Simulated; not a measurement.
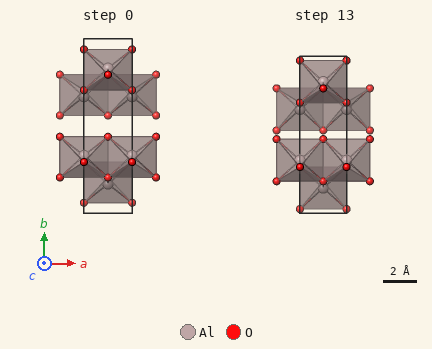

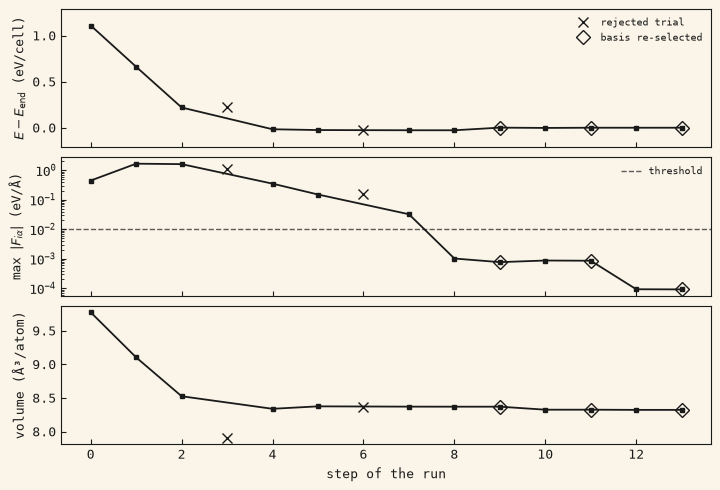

First and last geometry of a relaxation of solid AlO2 (set up in Cmcm), with the history of the run. The picture is a polyhedral view of the conventional cell (2 times the calculation's cell), seen along the c axis. Lengths and directions refer to the drawn axes.

The run lets cell and atoms move.

Computed with Kohn-Sham DFT of a periodic cell, LDA, built-in PAW.

Input file:
```yaml
crystal:
  lattice:
    - [1.488162, -5.402833, 0.0]
    - [1.488162, 5.402833, 0.0]
    - [0.0, 0.0, 3.646612]
  atoms:
    - { symbol: Al, position: [0.668133, 0.331867, 0.75] }
    - { symbol: Al, position: [0.331867, 0.668133, 0.25] }
    - { symbol: O, position: [0.061072, 0.938928, 0.75] }
    - { symbol: O, position: [0.938928, 0.061072, 0.25] }
    - { symbol: O, position: [0.294184, 0.705816, 0.75] }
    - { symbol: O, position: [0.705816, 0.294184, 0.25] }
hamiltonian:
  xc: lda
  pseudopotentials: { kind: paw }
kpoints:
  mp_grid: { grid: [9, 9, 7] }
scf:
  occupations: { method: fermi_dirac, width: 0.05 }
output:
  forces: true
  stress: true
  eigenvalues: true
relax:
  f_tol: 0.01
  max_steps: 40
  cell: { stress_tol: 0.05 }
```

Launched with:
```bash
dft run input.yaml --threads 2 --pin off --max-ram 5632MiB --backend cpu --events-out ev --progress --plain --runs-dir out
```

Question: Did the run converge, and what did it change?

Answer: It converged. The largest moves relative to the cell, 0.32 Å, are those of O atoms. Largest moves by element: O 0.32 Å, Al 0.07 Å. The volume changes by −14.8 %, with a 2.976 → 2.885 Å (−3.1 %), b 10.806 → 9.727 Å (−10.0 %), c 3.647 → 3.559 Å (−2.4 %). Near-neighbour distances that change, for instance: Al–O 2.017 → 1.944 Å, Al–O 1.885 → 1.941 Å, Al–O 1.868 → 1.828 Å. Among the angles between lasting bonds that change: O–Al–O 104.3° → 96.0°, Al–O–Al 104.3° → 96.0°, O–Al–O 175.4° → 179.9°. The space group stays Cmcm (No. 63). The energy falls by 1.110 eV per cell of the calculation in 8 accepted moves (13 points after the start). Largest force component: 0.45 eV/Å at the start, under 0.0001 eV/Å at the end. Pressure: −11.71 GPa at the start and 0.00 GPa at the end. The line search rejected the trial steps at points 3, 6 of the run, counted from 0. At 3 points the geometry stayed and the basis and grid were re-selected for the new cell (energy shift of 28.7 meV per cell of the calculation at most each time).

| step | E − E(0), meV/atom | largest force component, eV/Å | pressure, GPa | volume, Å³/atom | note |
| --- | --- | --- | --- | --- | --- |
| 0 | 0.00 | 0.4468 | -11.71 | 9.773 |  |
| 1 | -74.71 | 1.6659 | -5.98 | 9.103 |  |
| 2 | -148.36 | 1.6084 | -2.13 | 8.525 |  |
| 3 | -147.21 | 1.1114 | 7.95 | 7.904 | rejected |
| 4 | -187.75 | 0.3507 | 1.18 | 8.339 |  |
| 5 | -189.16 | 0.1506 | -0.69 | 8.375 |  |
| 6 | -189.19 | 0.1592 | 0.48 | 8.359 | rejected |
| 7 | -189.56 | 0.0323 | -0.07 | 8.371 |  |
| 8 | -189.58 | 0.0010 | -0.01 | 8.370 |  |
| 9 | -184.80 | 0.0008 | -1.14 | 8.370 | same geometry, new basis |
| 10 | -185.34 | 0.0009 | -0.02 | 8.325 |  |
| 11 | -184.96 | 0.0009 | -0.07 | 8.325 | same geometry, new basis |
| 12 | -184.98 | 0.0001 | 0.00 | 8.323 |  |
| 13 | -184.95 | 0.0001 | 0.00 | 8.323 | same geometry, new basis |

Time and hardware: a run of the LDA cell relaxation behind this (6 atoms in its input) took 42 s of wall time on 2 threads of AMD EPYC 7R43 (Zen 3), with a peak memory of 0.44 GiB. The host was shared with other jobs. The program was a development build.
